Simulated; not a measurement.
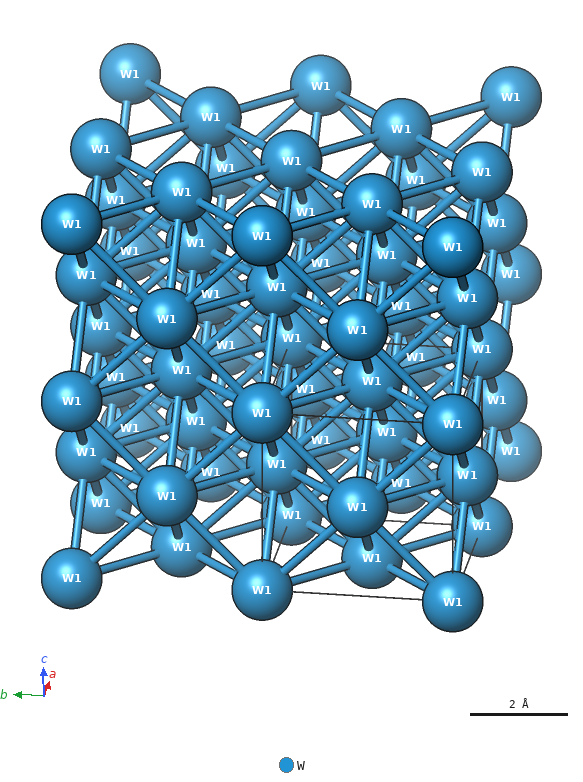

Fig. 1: The structure (ball-and-stick view of the cell 4 times as large as that of the calculation, set on its symmetry axes, repeated 2 × 2 × 2, seen at an oblique angle; atoms are numbered from 1 in the order of the input). Near neighbours in the crystal (not all of them lie inside the picture): W has 12 W at 2.83 Å.

**Two runs on W**

System: W (Fm-3m, 1 atom in the cell).
Method of run 1: DFT PBEsol, scalar-relativistic, plane waves, PAW, no spin polarisation.

The structure derives from an entry of the Crystallography Open Database. Text and figures count atoms from 1; the logs count them from 0 in places.

**The input, run 1**
```yaml
crystal:
  lattice:
    - [2.8270069242, 0.0, 0.0]
    - [-1.4135034621, 2.448259813, 0.0]
    - [1.4135034621, 0.8160866043, 2.3082414879]
  atoms:
    - { symbol: W, position: [0.0, 0.0, 0.0] }
basis:
  ecutwfc: 420
kpoints:
  mp_grid: { grid: [12, 12, 15] }
hamiltonian:
  xc: pbesol
scf:
  occupations: { method: gaussian, width: 0.1 }
output:
  forces: true
  stress: true
  eigenvalues: true
```

Command:
```bash
dft run input.yaml --threads 1 --pin off --max-ram 2560MiB --backend cpu --events-out ev --progress --plain --runs-dir out
```

Hardware: 1 thread of Intel Xeon @ 2.50GHz (Skylake/Cascade Lake), 32 GiB of memory available, shared host.

**Output, shortened to warnings, some set-up lines, iterations and results (run 1)**
```
Warning: crystal.symmetry: narrowed to the stabiliser of the k-point mesh — unitary ops 48 → 4; excluded 44 operations that carry a point of the 12×12×15 mesh (shift [0, 0, 0]) off the mesh (the run samples exactly the mesh kpoints.mp_grid names, as under crystal.symmetry.detect: false, and its converged state has the mesh's symmetry, not the crystal's; ε∞, the Born charges and the force …
Basis set: ecut = 420 eV, 331 PW (Γ), exchange–correlation on 40×40×40 points (8 copies of the dense FFT grid, shifted against one another)
Symmetry: 4 space group operations
k-points: 589 of 2160
Initial density: superposition of atomic densities (neutral atoms: chi_scale 0, normalization atom), corrected by the library's trained network
[...]
SCF iter   1: F=—  HF=-10256.075520 eV  |F-HF|=—  |Δ(HF+E_count)|=         —  Δρ=3.82e-3  dr2=1.64e-3  ethr=1.77e-3  ⟨swp⟩=5.0  Hψ=34580  notcnv=0
SCF iter   2: F=—  HF=-10256.074829 eV  |F-HF|=—  |Δ(HF+E_count)|=   6.91e-4  Δρ=1.57e-3  dr2=1.57e-4  ethr=1.17e-5  ⟨swp⟩=1.9  Hψ=12252  notcnv=0  defer=1
SCF iter   3: F=—  HF=-10256.074848 eV  |F-HF|=—  |Δ(HF+E_count)|=   1.92e-5  Δρ=3.97e-4  dr2=7.21e-6  ethr=1.12e-6  ⟨swp⟩=1.6  Hψ=7235  notcnv=0  defer=1
SCF iter   4: F=—  HF=-10256.074849 eV  |F-HF|=—  |Δ(HF+E_count)|=   1.31e-6  Δρ=2.59e-5  dr2=3.54e-8  ethr=5.15e-8  ⟨swp⟩=1.9  Hψ=9047  notcnv=0  defer=1
SCF iter   5: F=-10256.074849 eV  HF=-10256.074849 eV  |F-HF|=3.42e-9  |Δ(HF+E_count)|=   1.32e-8  Δρ=6.79e-6  dr2=4.55e-9  ethr=2.53e-10  ⟨swp⟩=2.0  Hψ=10620  notcnv=0  …
SCF iter   6: F=-10256.074849 eV  HF=-10256.074849 eV  |F-HF|=2.15e-10  |Δ(HF+E_count)|=   1.82e-9  Δρ=1.74e-6  dr2=2.75e-10  ethr=3.25e-11  ⟨swp⟩=1.4  Hψ=20343  notcnv=0
SCF 1 converged in 6 iterations: F = -10256.074849 eV  dr2 = 2.75e-10
SCF converged after 6 iterations
Free energy (F): -10256.074849 eV
Harris-Foulkes:  -10256.074849 eV  (|F-HF|=2.15e-10)
Internal energy: -10256.068643 eV  (E = F + TS)
E sigma→0 (E₀):  -10256.071746 eV
Entropy (-TS):   -0.006206 eV (-6.206 meV/atom)
Fermi energy:    21.779760 eV
--- Per-component energies (eV) ---
  E_band       = -84.776378
  E_kinetic    = 450.341735
  E_local      = -608.324945  (includes V_loc(G=0)·N_el)
  E_nonlocal   = 3.563555
  E_hartree    = 217.619627
  E_xc         = -265.050284
  E_vxc        = -238.428188  (∫ρ·V_xc dr)
  E_paw        = -8436.127950  (= ΣΔE_a)
  E_vpaw       = -127.168114  (= ΣTr[D̂ρ^β])
  E_aug_tail   = -0.000075  (compensation charges beyond the density's cutoff)
  E_ewald      = -1618.312098
  E_core_change = 0.221792  (= ΣΔE_core)
  E_smearing   = -0.006206  (= −TS)
  E_closure    = -0.000000  (closes the sum)
  Σ components = -10256.074849   (vs F -10256.074849, Δ=0.00e0)
--- Forces (eV/Å), atoms counted from 1 ---
  atom   1  W      0.00000000     0.00000000     0.00000000
  max |Σ_I F_I| component: 7.70e-34 eV/Å
--- Stress (GPa, compression-positive) ---
       -0.423039       0.218967      -0.095816
        0.218967      -0.675881      -0.055320
       -0.095816      -0.055320      -0.000289
  P = ⅓ Tr σ = -0.3664 GPa (-3.664 kbar)
```

The input of run 2 differs as follows (lines with − go, lines with + come):
```diff
-  occupations: { method: gaussian, width: 0.1 }
+  occupations: { method: tetrahedron }
```

What does this change do to the results?

The total energy of run 2 is 1.6 meV per atom higher, which measures the change of settings and not a stability. The pressure goes from −0.37 to −0.01 GPa. The SCF takes 5 iterations against 6.

**Output, shortened to warnings, some set-up lines, iterations and results (run 2)**
```
Warning: output.forces, output.stress, relax.cell or npt_langevin: where a Kohn–Sham band that disperses or a degenerate level is filled in part under the method tetrahedron, the forces or the stress that this run publishes need not agree with its energy (scf.occupations.method in the input reference, under Limitations); prefer a smearing scheme for the forces or the stress
Warning: crystal.symmetry: narrowed to the stabiliser of the k-point mesh — unitary ops 48 → 4; excluded 44 operations that carry a point of the 12×12×15 mesh (shift [0, 0, 0]) off the mesh (the run samples exactly the mesh kpoints.mp_grid names, as under crystal.symmetry.detect: false, and its converged state has the mesh's symmetry, not the crystal's; ε∞, the Born charges and the force …
Basis set: ecut = 420 eV, 331 PW (Γ), exchange–correlation on 40×40×40 points (8 copies of the dense FFT grid, shifted against one another)
Symmetry: 4 space group operations
k-points: 589 of 2160
Initial density: superposition of atomic densities (neutral atoms: chi_scale 0, normalization atom), corrected by the library's trained network
[...]
SCF iter   1: F=—  HF=-10256.070737 eV  |F-HF|=—  |Δ(HF+E_count)|=         —  Δρ=3.37e-3  dr2=1.25e-3  ethr=1.77e-3  ⟨swp⟩=6.0  Hψ=36014  notcnv=0
SCF iter   2: F=—  HF=-10256.070113 eV  |F-HF|=—  |Δ(HF+E_count)|=   6.24e-4  Δρ=1.40e-3  dr2=1.22e-4  ethr=8.92e-6  ⟨swp⟩=2.3  Hψ=14826  notcnv=0  defer=11
SCF iter   3: F=—  HF=-10256.070126 eV  |F-HF|=—  |Δ(HF+E_count)|=   1.37e-5  Δρ=3.51e-4  dr2=5.23e-6  ethr=8.74e-7  ⟨swp⟩=2.5  Hψ=10125  notcnv=0  defer=11
SCF iter   4: F=—  HF=-10256.070130 eV  |F-HF|=—  |Δ(HF+E_count)|=   4.04e-6  Δρ=2.49e-5  dr2=4.52e-8  ethr=7.14e-10  ⟨swp⟩=3.8  Hψ=29608  notcnv=0
SCF iter   5: F=-10256.070130 eV  HF=-10256.070130 eV  |F-HF|=2.60e-9  |Δ(HF+E_count)|=   9.19e-7  Δρ=6.44e-6  dr2=3.96e-9  ethr=3.23e-10  ⟨swp⟩=2.0  Hψ=25587  notcnv=0
SCF 1 converged in 5 iterations: F = -10256.070130 eV  dr2 = 3.96e-9
SCF converged after 5 iterations
Stability not checked: this state was not tested for a lower state beside it, because cold or Methfessel-Paxton smearing, or corrected tetrahedra, fill the levels in a way that the test cannot read (fill_not_monotonic; see scf.lower_state_search)
Free energy (F): -10256.070130 eV
Harris-Foulkes:  -10256.070130 eV  (|F-HF|=2.60e-9)
Internal energy: -10256.070093 eV  (E = F + TS)
E sigma→0 (E₀):  -10256.070130 eV
Entropy (-TS):   -0.000037 eV (-0.037 meV/atom)
Fermi energy:    21.792863 eV
--- Per-component energies (eV) ---
  E_band       = -84.847535
  E_kinetic    = 450.312506
  E_local      = -608.183938  (includes V_loc(G=0)·N_el)
  E_nonlocal   = 3.517766
  E_hartree    = 217.544045
  E_xc         = -265.056118
  E_vxc        = -238.433839  (∫ρ·V_xc dr)
  E_paw        = -8436.113973  (= ΣΔE_a)
  E_vpaw       = -127.149540  (= ΣTr[D̂ρ^β])
  E_aug_tail   = -0.000075  (compensation charges beyond the density's cutoff)
  E_ewald      = -1618.312098
  E_core_change = 0.221792  (= ΣΔE_core)
  E_smearing   = -0.000037  (= −TS)
  E_closure    = -0.000000  (closes the sum)
  Σ components = -10256.070130   (vs F -10256.070130, Δ=0.00e0)
--- Forces (eV/Å), atoms counted from 1 ---
  atom   1  W      0.00000000     0.00000000     0.00000000
  max |Σ_I F_I| component: 6.16e-33 eV/Å
--- Stress (GPa, compression-positive) ---
        0.027788       0.109700       0.013185
        0.109700      -0.098882       0.007612
        0.013185       0.007612       0.031572
  P = ⅓ Tr σ = -0.0132 GPa (-0.132 kbar)
```

**The two runs side by side**

```tsv
quantity	run 1	run 2
outcome	converged	converged
free energy per atom (eV)	−10256.0748	−10256.0701
energy per atom, smearing taken to zero (eV)	−10256.0717	−10256.0701
gap on the mesh (eV)	0.00	0.00
pressure (GPa)	−0.37	−0.01
largest force (eV/Å)	0.000	0.000
SCF iterations	6	5
irreducible k-points	589	589
plane waves at Γ	331	331
wall time (shared host)	5.6 s	6.2 s
```

For both runs: Spin–orbit coupling is left out, which matters for W. For run 1: Warnings: the k-point mesh lowers the symmetry that the run can use. For run 2: Warnings: the k-point mesh lowers the symmetry that the run can use; forces and stress from tetrahedron occupations may miss the slope of the energy.
